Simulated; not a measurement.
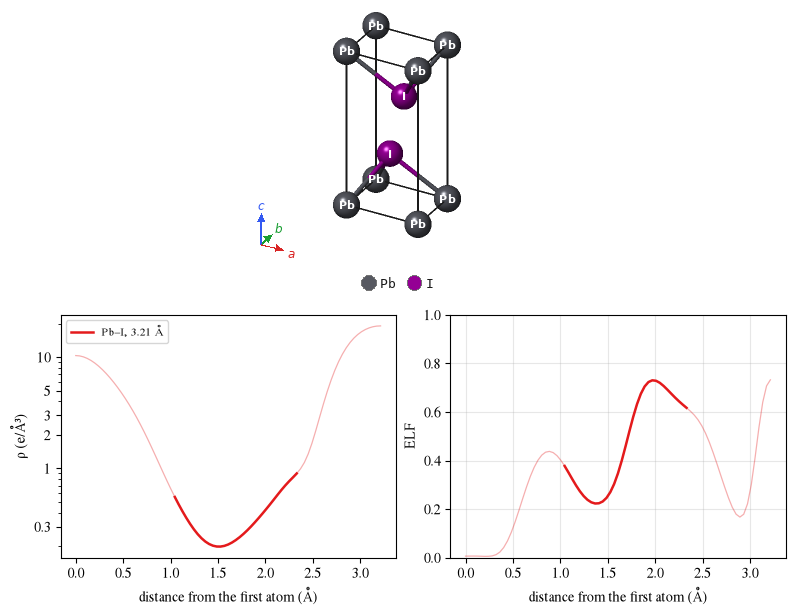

Figure 1: PbI$_{2}$. Valence electron density and ELF along straight lines between neighbouring atoms. Thin, pale parts lie inside the atomic spheres. The structure is drawn too.

Space group P-3m1.

Computed with an electronic-structure code, Kohn-Sham DFT of a periodic cell, PBE0 with D3(BJ), built-in PAW.

In a PAW calculation such maps are meaningful between the atoms, not at the nuclei.

```yaml
crystal:
  lattice:
    - [4.55500, 0.00000, 0.00000]
    - [-2.27750, 3.94475, 0.00000]
    - [0.00000, 0.00000, 6.97700]
  atoms:
    - { symbol: Pb, position: [0.00000, 0.00000, 0.00000] }
    - { symbol: I, position: [0.66667, 0.33333, 0.73500] }
    - { symbol: I, position: [0.33333, 0.66667, 0.26500] }
```

**What can be read from the curves?**

Pb–I (3.21 Å): ρ at the midpoint is about 0.21 e/Å³; the ELF peaks at about 0.75 in the valence shell of I, 1.2 Å from its nucleus, and drops to about 0.20 between the two atoms.

The PBE0+D3(BJ) single point behind this (3 atoms in its input) took 25 s of wall time on 2 threads of AMD EPYC 9R45 (Zen 5), with a peak memory of 2.2 GiB. The host was shared, so the time is rough. The program was a development build.
